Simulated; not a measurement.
One cell, run at 10 values of the k-point mesh.
Al3GaN4 (Pm, 8 atoms in the cell); the program, DFT PBE, scalar-relativistic, plane waves, PAW; cutoff 420 eV, Gaussian smearing of 0.02 eV.
ΔE is the free energy less its value at the densest setting, 8×12×6.
Dashed lines or grey bands mark the tolerance: 1 meV/atom and 0.005 eV/Å.
On logarithmic panels, open markers lie below the reference value and filled ones above.
Values: 1×1×1, 2×2×1, 2×4×2, 4×4×4, 4×6×4, 4×8×4, 6×8×4, 6×8×6, 6×10×6 and 8×12×6.

How do the results converge (to 1 meV/atom and 0.005 eV/Å)?

The free energy is within 1 meV/atom of the densest setting's value from 4×6×4 on. It is off by 1200 meV/atom at 1×1×1, 5.9 meV/atom at 2×4×2 and 3.2 meV/atom at 4×4×4. The largest force is within 0.005 eV/Å of the densest setting's value from 4×6×4 on. It is off by 2.6 eV/Å at 1×1×1, 0.014 eV/Å at 2×4×2 and 0.007 eV/Å at 4×4×4. The system has a gap, so the error falls steeply with the mesh.

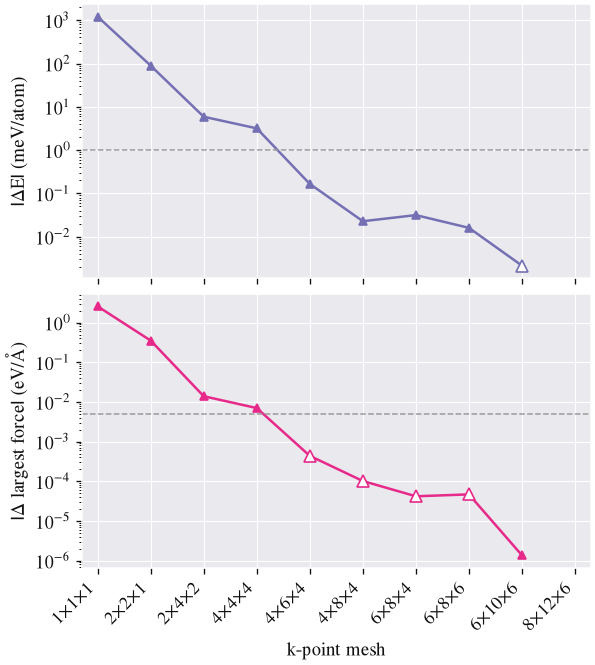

Run times: 10 timed runs behind this (PBE single point; inputs of 8 atoms) needed 5.3 to 76 s of wall time each (median 20 s), on 2 threads of Intel Xeon at 2.5 GHz (Skylake/Cascade Lake). The hosts were shared, so the times are rough. The program was a development build.
